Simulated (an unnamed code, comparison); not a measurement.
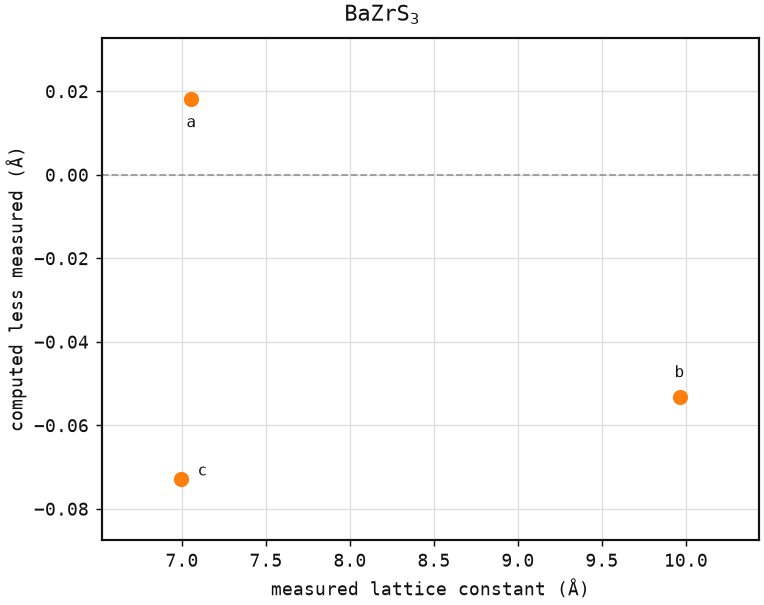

Caption: Comparison of calculated and measured values of the lattice constant for BaZrS₃, space group Pnma (No. 62). The deviations are plotted against the measured values.

The measurement: single-crystal X-ray diffraction; bulk crystal.

The mean deviation, computed less measured, is −0.036 Å and the mean absolute deviation 0.048 Å. The largest miss is that of c: 6.923 computed against 6.996 Å measured. The values, computed (measured): a 7.074 (7.056); b 9.909 (9.962); c 6.923 (6.996).

Computed with the unnamed code: density functional and related methods for the ideal system with static nuclei, beside a published experiment.

- measurement temperature: 100 K
- method: PBEsol
- wave cutoff: 420 eV
- k mesh: 4x4x4

Notes kept with the whole set of runs made for this paper; some concern runs or levels that aren't shown here:
- Cells, moduli and phonons were computed without spin-orbit coupling.

Time and hardware: 5 of the runs behind this (unnamed code; inputs of 20 atoms) took 17 s to 2.7 min of wall time each (median 2.4 min), on 8 threads of Intel Xeon at 2.5 GHz (Skylake/Cascade Lake). The hosts were shared with other jobs. The unnamed code was a development build.
